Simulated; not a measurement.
# A point defect in CdTe: what the electrons do

Supercell: a = 13.60 Å, b = 13.60 Å, c = 13.60 Å, α = 60.00°, β = 60.00°, γ = 60.00°.

These are results of an electronic-structure code, DFT PBE, scalar-relativistic, plane waves, PAW, not measurements.

Core electrons are frozen (PAW), so the maps are meaningful between the atoms, not at the nuclei.

Part 1: The defect

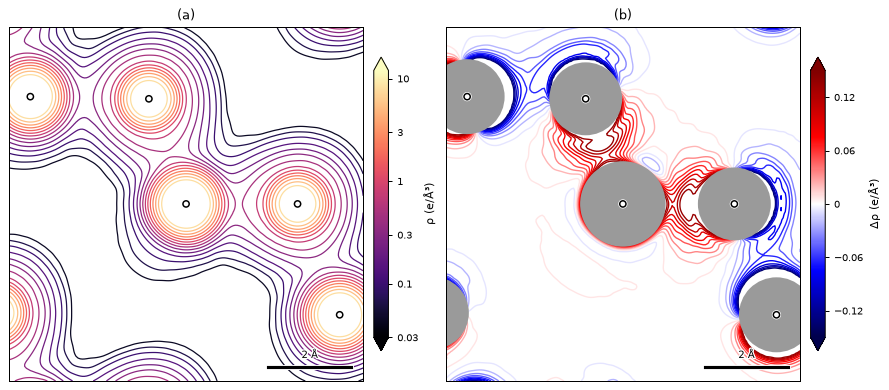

A point defect in CdTe, in a 54-site supercell (relaxed): (a) valence pseudo-density and (b) its difference from the perfect crystal, on a plane through the defect site (centre) and two of its neighbours; periodic copies of the defect may show near the edges. Circles mark nuclei; grey discs cover the cores in (b).

Host space group F-43m; k mesh 1×1×1 (Γ alone, too coarse to place levels well against the band edges), Gaussian smearing of 0.05 eV; spin-polarised. The defect started at one place with small seeded moments; other sites and spin states weren't tried.

Q: Which defect is it: interstitial H, Hf on a cadmium site or a cadmium vacancy?

A: Hf on a cadmium site: the site holds an atom whose density differs from that of its host twins. Counted by group (filled d shells left out), the cell holds 2 valence electrons more than the perfect one, and no moment.

Part 2: States near the Fermi level

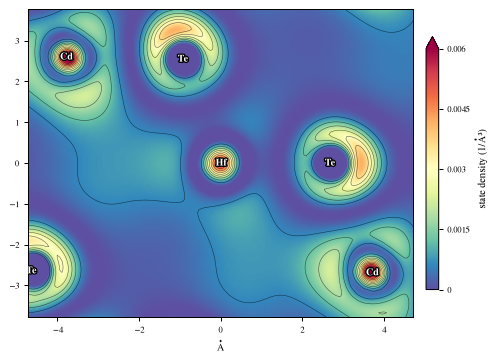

Hf on a cadmium site in CdTe (54-site supercell, relaxed). Density of the Kohn–Sham states between −0.15 and −0.09 eV from the Fermi level (set midway between the highest filled and lowest empty level), scaled to one electron: a map on a plane through the defect site (centre) and two of its neighbours; periodic copies of the defect may show near the edges.

Q: Is this a localised defect state, and where does it sit?

A: The summed density of these states is spread over much of the cell: about 10 % lies on the five atoms within 2.8 Å of the site, out of 54. Shares are sums over atomic cells sized by the Bader volumes. Projected on a minimal set of atomic orbitals, a measure other than the cells, its character is Cd 5s (65 %) and Te 5s (30 %). The window holds 2 spin-orbitals, filled. The perfect supercell's gap on this k mesh is 0.8 eV (semilocal functionals narrow gaps, and a coarse mesh can miss the band edges).

Part 3: Changing the charge

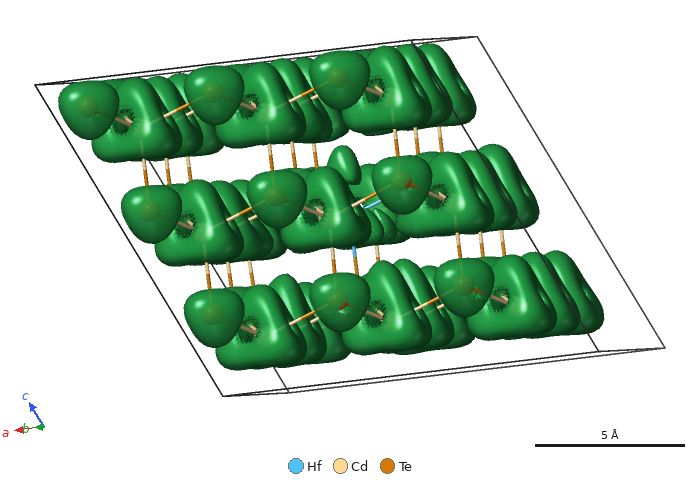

*Hf on a cadmium site in CdTe (54-site supercell, charge +1 at the neutral defect's positions). Change of density from the neutral defect, for each electron removed, positive where density is lost: green surfaces at +0.001, none at −0.001 1/Å³, in the supercell (defect at the centre) seen at an oblique angle (the regions close to the nuclei are left out). Cores are masked to 1.0 Å (Hf), 0.9 Å (Cd) and 0.9 Å (Te).*

Host space group F-43m; k mesh 1×1×1 (Γ alone, too coarse to place levels well against the band edges), Gaussian smearing of 0.05 eV; spin-polarised; the charge is compensated by a uniform background, with no correction for the cell's size. The defect started at one place with small seeded moments; other sites and spin states weren't tried.

Q: Where does the charge come from or go?

A: The map is the change of the whole density, so it holds the host's screening as well as the carrier: under 10 % of it stands above the even share that like atoms far from the site hold, and about 10 % lies on the five atoms within 2.8 Å of the site, out of 54.
Shares are sums over atomic cells sized by the Bader volumes.
Neither charge state keeps a moment in this calculation; in the one with an odd electron count both spins share partly filled bands, which isn't shown to be the ground state.
The charged cell has no gap at its Fermi level and the moment changes by less than the charge: the charge is exchanged largely with partly filled bands or levels, so in this small cell it isn't a clean charge state of the defect, whatever the isolated defect does.

Cost: 5 timed runs behind this (inputs of 54 atoms) took 12 s to 3.6 min of wall time each (median 3.2 min), on 8 threads of Arm Neoverse V2. Launch command: `dft run input.yaml --threads 8 --pin off --max-ram 16384MiB --backend cpu --events-out ev --progress --plain --runs-dir out`. The machines were shared, so the times are rough. The program was a development build.
